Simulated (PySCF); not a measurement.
**Converge calculation of GaAs**

- system: GaAs (F-43m, 2 atoms in the cell)
- method: Kohn-Sham DFT of a periodic cell in Gaussian orbitals, PBEsol, DZVP-MOLOPT-SR/GTH-PBE, no spin polarisation (PySCF 2.14.0)

The structure derives from an entry of the Crystallography Open Database. It belongs to a series of runs on one base structure; here: exp to discard = 0.1.

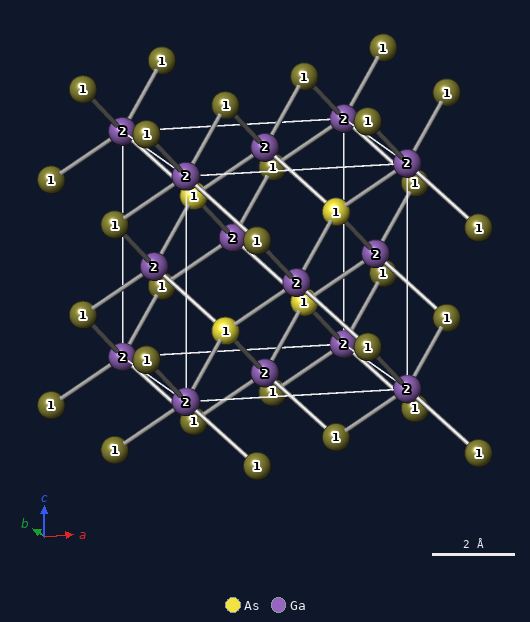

Figure 1. The structure (ball-and-stick view of the cell 4 times as large as that of the calculation, set on its symmetry axes, seen slightly off an axis; neighbours outside the cell are drawn fainter; atoms are numbered from 1 in the order of the input). An atom can appear more than once, as a periodic image. Near neighbours in the periodic cell (some may lie outside the picture): As has 4 Ga at 2.45 Å; Ga has 4 As at 2.45 Å.

The input
```python
import json
import numpy as np
from pyscf.pbc import gto, scf, dft, df

cell = gto.Cell()
cell.a = '''
  0.0000000000    2.8268500000    2.8268500000
  2.8268500000    0.0000000000    2.8268500000
  2.8268500000    2.8268500000    0.0000000000'''
cell.atom = '''
As   4.2402750000    4.2402750000    4.2402750000
Ga   0.0000000000    0.0000000000    0.0000000000'''
cell.unit = 'A'
cell.basis = {'As': 'DZVP-MOLOPT-SR-GTH-q5', 'Ga': 'DZVP-MOLOPT-SR-GTH-q13'}
cell.pseudo = {'As': 'GTH-PBE-q5', 'Ga': 'GTH-PBE-q13'}
cell.ke_cutoff = 211  # hartree
cell.exp_to_discard = 0.1
cell.precision = 1e-08
cell.space_group_symmetry = True
cell.symmorphic = False
cell.max_memory = 2940  # MB
cell.verbose = 4
cell.build()

res = {}
kpts = cell.make_kpts([2, 2, 2], space_group_symmetry=True, time_reversal_symmetry=True)
cell.space_group_symmetry = False  # the mesh holds the operations; no search on the supercells of the integral code
mf = dft.KRKS(cell, kpts, xc='pbesol')
mf = mf.multigrid_numint()
mf = mf.smearing(sigma=0.00183747, method='fermi')  # hartree
mf.conv_tol = 1e-07
mf.max_cycle = 60

mf.kernel()
res.update(converged=bool(mf.converged), e_tot=mf.e_tot, nelec=cell.nelectron, nao=cell.nao, mesh=list(map(int, cell.mesh)), a=cell.lattice_vectors().tolist(), coords=cell.atom_coords().tolist(),
           mo_energy=[np.real(x).tolist() for x in mf.mo_energy], mo_occ=[np.real(x).tolist() for x in mf.mo_occ])
res.update(e_free=mf.e_free, e_zero=mf.e_zero)
res.update(kpts=kpts.kpts_scaled_ibz.tolist(), weights=kpts.weights_ibz.tolist())
res['parts'] = {k: float(np.real(v)) for k, v in mf.scf_summary.items() if np.isscalar(v)}
json.dump(res, open('results.json', 'w'))
if not mf.converged:
    raise SystemExit('SCF not converged')

print('levels (eV)')
for i, kp in enumerate(res['kpts'][:40]):
    print('k %7.4f %7.4f %7.4f  ' % tuple(kp), ' '.join('%.3f' % (x * 27.211386) for x in res['mo_energy'][i][:14]))

mf = mf.to_khf()  # unfold to the whole mesh
kpts = mf.kpts
# Mulliken populations
dm, s = np.asarray(mf.make_rdm1()), np.asarray(mf.get_ovlp())
sites = cell.aoslice_by_atom()[:, 2:]
tot = np.einsum('kij,kji->i', dm, s).real / len(kpts)
res['mulliken'] = [cell.atom_charge(i) - tot[a0:a1].sum() for i, (a0, a1) in enumerate(sites)]
print('Mulliken charges', np.round(res['mulliken'], 5))
res['meta_lowdin'] = mf.mulliken_meta()[1].tolist()
res['done'] = True
json.dump(res, open('results.json', 'w'))
```

Run on 2 threads of Intel Xeon @ 2.50GHz (Skylake/Cascade Lake), 189 GiB of memory available, shared host.

Run as:
```bash
OMP_NUM_THREADS=2 python -u run.py > log
```

Log
```
Discarded 7 diffused primitive functions, 0 contracted functions

PySCF version 2.14.0

[INPUT] verbose = 4
[INPUT] num. atoms = 2
[INPUT] num. electrons = 18
[INPUT] charge = 0
[INPUT] spin (= nelec alpha-beta = 2S) = 0
[INPUT] symmetry False subgroup None
[INPUT] Mole.unit = A
[INPUT] Symbol           X                Y                Z      unit          X                Y                Z       unit  Magmom
[INPUT]  1 As     4.240275000000   4.240275000000   4.240275000000 AA    8.012958442840   8.012958442840   8.012958442840 Bohr   0.0
[INPUT]  2 Ga     0.000000000000   0.000000000000   0.000000000000 AA    0.000000000000   0.000000000000   0.000000000000 Bohr   0.0

nuclear repulsion = -46.5050576623938
number of shells = 7
number of NR pGTOs = 107
number of NR cGTOs = 38
basis = {'As': 'DZVP-MOLOPT-SR-GTH-q5', 'Ga': 'DZVP-MOLOPT-SR-GTH-q13'}
ecp = {}
lattice vectors  a1 [0.000000000, 5.341972295, 5.341972295]
                 a2 [5.341972295, 0.000000000, 5.341972295]
                 a3 [5.341972295, 5.341972295, 0.000000000]
dimension = 3
low_dim_ft_type = None
Cell volume = 304.884
exp_to_discard = 0.1
rcut = 17.351150978754603 (nimgs = [3 3 3])
precision = 1e-08
pseudo = {'As': 'GTH-PBE-q5', 'Ga': 'GTH-PBE-q13'}
ke_cutoff = 211
    = [51 51 51] mesh (132651 PWs)
[Cell] Point group symbol:  -43m
time reversal: True
k-points in IBZ                         weights
  0:  0.000000,  0.000000,  0.000000    1/8
  1:  0.500000,  0.500000,  0.000000    3/8
  2:  0.500000,  0.500000,  0.500000    4/8

******** <class 'pyscf.pbc.scf.smearing.SmearingKsymAdaptedKRKS'> ********
method = SmearingKsymAdaptedKRKS
initial guess = minao
damping factor = 0
level_shift factor = 0
DIIS = <class 'pyscf.scf.diis.CDIIS'>
diis_start_cycle = 1
diis_space = 8
diis_damp = 0
SCF conv_tol = 1e-07
SCF conv_tol_grad = None
SCF max_cycles = 60
direct_scf = True
direct_scf_tol = 1e-13

******** PBC SCF flags ********
N kpts (BZ) = 8
N kpts (IBZ) = 3
Exchange divergence treatment (exxdiv) = ewald
    madelung (= occupied orbital energy shift) = 0.2145678515690997
    Total energy shift due to Ewald probe charge = -1/2 * Nelec*madelung = -1.93111066412
DF object = <pyscf.pbc.df.fft.FFTDF object>
XC functionals = pbesol
small_rho_cutoff = 0
Uniform grid, mesh = [51 51 51]
Set gradient conv threshold to 0.000316228
nelec by numeric integration = 17.999999998703633
init E= -80.118507010323
    sigma = 0.00183747  Optimized mu = 0.324940373784  entropy = 3.38603415811e-05
nelec by numeric integration = 17.999999999991132
    Total E(T) = -80.5645171684517  Free energy = -80.5645172306691  E0 = -80.5645171995604
cycle= 1 E= -80.5645171684517  delta_E= -0.446  |g|= 0.375  |ddm|= 6.03
    sigma = 0.00183747  Optimized mu = 0.300144984844  entropy = 0.145110376026
nelec by numeric integration = 17.999999999989335
    Total E(T) = -80.5519286428248  Free energy = -80.5521952787874  E0 = -80.5520619608061
cycle= 2 E= -80.5519286428248  delta_E= 0.0126  |g|= 0.431  |ddm|= 1.86
    sigma = 0.00183747  Optimized mu = 0.303141618026  entropy = 0.00144436095411
nelec by numeric integration = 17.999999999990838
    Total E(T) = -80.5848465905428  Free energy = -80.5848492445128  E0 = -80.5848479175278
cycle= 3 E= -80.5848465905428  delta_E= -0.0329  |g|= 0.0464  |ddm|= 1.28
    sigma = 0.00183747  Optimized mu = 0.304924112177  entropy = 0.0028412137506
nelec by numeric integration = 17.999999999990496
    Total E(T) = -80.585275106721  Free energy = -80.585280327366  E0 = -80.5852777170435
cycle= 4 E= -80.585275106721  delta_E= -0.000429  |g|= 0.00346  |ddm|= 0.148
    sigma = 0.00183747  Optimized mu = 0.304918231375  entropy = 0.00269397691292
nelec by numeric integration = 17.999999999990518
    Total E(T) = -80.5852783036778  Free energy = -80.5852832537796  E0 = -80.5852807787287
cycle= 5 E= -80.5852783036778  delta_E= -3.2e-06  |g|= 0.000259  |ddm|= 0.00916
    sigma = 0.00183747  Optimized mu = 0.304902117412  entropy = 0.00270506186871
nelec by numeric integration = 17.999999999990518
    Total E(T) = -80.5852782978554  Free energy = -80.5852832683255  E0 = -80.5852807830904
cycle= 6 E= -80.5852782978554  delta_E= 5.82e-09  |g|= 4.32e-06  |ddm|= 0.000645
    sigma = 0.00183747  Optimized mu = 0.304902356542  entropy = 0.00270543709607
```

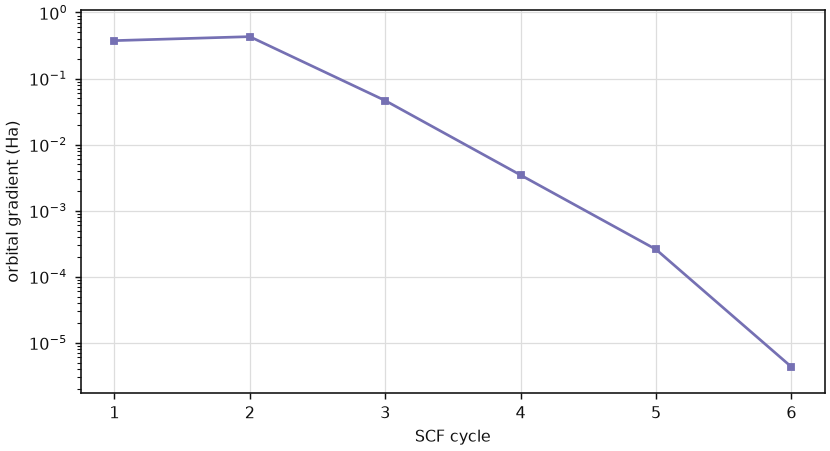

Figure 2. Convergence of the self-consistent field: orbital gradient against the SCF cycle. The residual falls almost steadily, with no more than small rises.

```
nelec by numeric integration = 17.999999999990507
    Total E(T) = -80.5852782974222  Free energy = -80.5852832685817  E0 = -80.5852807830019
Extra cycle  E= -80.5852782974222  delta_E= 4.33e-10  |g|= 5.42e-06  |ddm|= 3.11e-05
converged SCF energy = -80.5852782974222
levels (eV)
k  0.0000  0.0000  0.0000   -7.117 -7.117 -7.117 -7.048 -7.048 -4.509 7.871 7.871 7.872 8.667 11.316 11.316 11.320 18.535
k  0.5000  0.5000  0.0000   -7.216 -7.076 -7.064 -7.063 -7.032 -2.156 0.776 5.116 5.117 10.393 10.958 18.128 18.131 21.479
k  0.5000  0.5000  0.5000   -7.182 -7.095 -7.095 -7.044 -7.044 -2.928 1.238 6.595 6.595 9.366 12.738 12.738 18.917 21.056
Mulliken charges [-0.39338  0.39338]
 ** Mulliken pop on meta-lowdin orthogonal AOs **
 ** Mulliken pop  **
pop of  0 As 4s           1.56037
pop of  0 As 5s           0.00081
pop of  0 As 4px          1.19879
pop of  0 As 4py          1.19880
pop of  0 As 4pz          1.19880
pop of  0 As 5px          0.00385
pop of  0 As 5py          0.00385
pop of  0 As 5pz          0.00385
pop of  0 As 4dxy         0.00153
pop of  0 As 4dyz         0.00153
pop of  0 As 4dz^2        0.00109
pop of  0 As 4dxz         0.00153
pop of  0 As 4dx2-y2      0.00109
pop of  1 Ga 4s           1.10643
pop of  1 Ga 5s           0.00449
pop of  1 Ga 4px          0.56590
pop of  1 Ga 4py          0.56589
pop of  1 Ga 4pz          0.56590
pop of  1 Ga 5px          0.00007
pop of  1 Ga 5py          0.00007
pop of  1 Ga 5pz          0.00007
pop of  1 Ga 3dxy         1.99917
pop of  1 Ga 3dyz         1.99917
pop of  1 Ga 3dz^2        1.99921
pop of  1 Ga 3dxz         1.99917
pop of  1 Ga 3dx2-y2      1.99921
pop of  1 Ga 4dxy         0.00374
pop of  1 Ga 4dyz         0.00374
pop of  1 Ga 4dz^2        0.00197
pop of  1 Ga 4dxz         0.00374
pop of  1 Ga 4dx2-y2      0.00197
pop of  1 Ga 4f-3         0.00051
pop of  1 Ga 4f-2         0.00050
pop of  1 Ga 4f-1         0.00072
pop of  1 Ga 4f+0         0.00019
pop of  1 Ga 4f+1         0.00072
pop of  1 Ga 4f+2         0.00105
pop of  1 Ga 4f+3         0.00051
 ** Mulliken atomic charges  **
charge of    0As =     -0.17588
charge of    1Ga =      0.17588
```

Results in brief

| quantity | value |
| --- | --- |
| outcome | converged |
| space group (tolerance 0.01 Å) | F-43m (216) |
| electrons treated | 18 |
| free energy | −2192.8373 eV |
| total energy | −2192.8371 eV |
| Fermi energy | 8.297 eV |
| gap on the k-point mesh | 0.80 eV |
| wall time | 1.9 min (CPU time 3.6 min) |
| peak memory | 0.31 GiB |

Settings noted for this run: exp to discard = 0.1. The settings depart from the standard set-up of this series, which can bear on the numbers. Points of doubt noted for this run: coarse mesh; primitives cut out of contractions. The mesh needn't hold the band edges, so the true gap of this method can differ.
